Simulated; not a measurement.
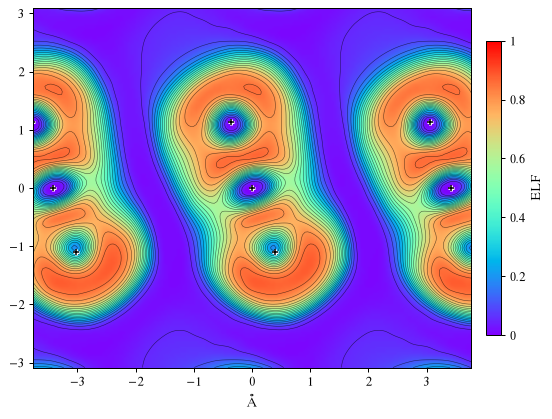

The electron localisation function on a plane through atoms (crosses mark nuclei in the plane).

These are results of DFT PBE+D3(BJ), scalar-relativistic, plane waves, PAW, not measurements.

Candidates:
A. PbF2, a = 6.02 Å, b = 6.02 Å, c = 6.02 Å, α = 90.00°, β = 90.00°, γ = 90.00°. Space group Fm-3m; changed on purpose from its base cell (volume × 1.03).
B. AgCNO, a = 3.42 Å, b = 6.37 Å, c = 5.47 Å, α = 90.00°, β = 90.00°, γ = 90.00°. Space group P2₁/m; not relaxed (largest force 1.9 eV/Å); computed pressure about 4 GPa in this cell.

**Which candidate gave the map?**

Candidate B: AgCNO on the (010) plane of the conventional cell, which holds C, N and O. C–O (1.17 Å): the ELF peaks at about 0.85 between the atoms (inside overlapping PAW spheres, so only a guide); a multiple bond. C–N (1.19 Å): the ELF peaks at about 0.85 between the atoms (inside overlapping PAW spheres, so only a guide); a multiple bond.

Time and hardware: of two timed runs behind this (PBE+D3(BJ) single point; inputs of 3 to 8 atoms), the shorter took 2.2 s of wall time and the longer 21 s, on one thread of Arm Neoverse V1 or Intel Xeon at 2.8 GHz (Skylake/Cascade Lake). The hosts were shared, so the times are rough. The program was a development build.
